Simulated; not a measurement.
System: Ga₂O₃, space group C2/m (No. 12).

Starting cell:
```yaml
crystal:
  lattice:
    - [6.13913, -1.52369, 0.00288]
    - [6.13913, 1.52369, 0.00288]
    - [-1.38124, 0.00000, 5.64424]
  atoms:
    - { symbol: Ga, position: [0.34123, 0.34123, 0.68556] }
    - { symbol: Ga, position: [0.65877, 0.65877, 0.31444] }
    - { symbol: Ga, position: [0.90954, 0.90954, 0.20477] }
    - { symbol: Ga, position: [0.09046, 0.09046, 0.79523] }
    - { symbol: O, position: [0.50371, 0.50371, 0.74399] }
    - { symbol: O, position: [0.49629, 0.49629, 0.25601] }
    - { symbol: O, position: [0.82675, 0.82675, 0.43721] }
    - { symbol: O, position: [0.17325, 0.17325, 0.56279] }
    - { symbol: O, position: [0.16523, 0.16523, 0.10950] }
    - { symbol: O, position: [0.83477, 0.83477, 0.89050] }
```

Method: perturbation theory at the zone centre of a relaxed insulator, optical modes (intensities summed over a level), dielectric tensors and Born charges, a negative frequency is imaginary, spin-unpolarised plane waves. Level: PBEsol.

```
            setting   value
periodic directions       3
         potentials     PAW
        wave cutoff  420 eV
             k mesh   6×6×4
```

Predict the infrared spectrum of the zone-centre phonons.

The strongest infrared line is at 549.8 cm⁻¹, followed by 413.6 (91 % of it), 437.8 (75 % of it) and 293.5 (45 % of it).

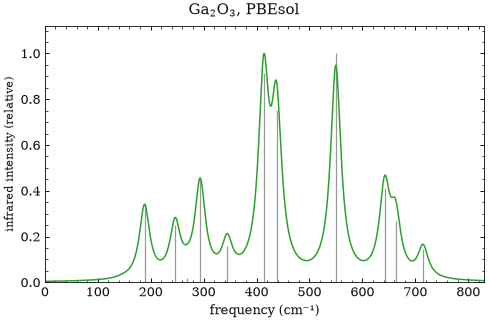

Lines are broadened by Lorentzians of 24 cm⁻¹ full width; the spectrum is scaled to its strongest line. These are zero-field (TO) frequencies; inactive modes don't show.

Caveats: response not fully shown to be converged on the k mesh.

The PBEsol phonon run behind this took 7.8 min of wall time on 4 threads of AMD EPYC 7R43 (Zen 3), with a peak memory of 2.6 GiB. Launch command: `dft run input.yaml --threads 4 --pin off --max-ram 6451MiB --backend cpu --events-out ev --progress --plain --runs-dir out`. The host was shared, so the time is rough. The program was a development build.
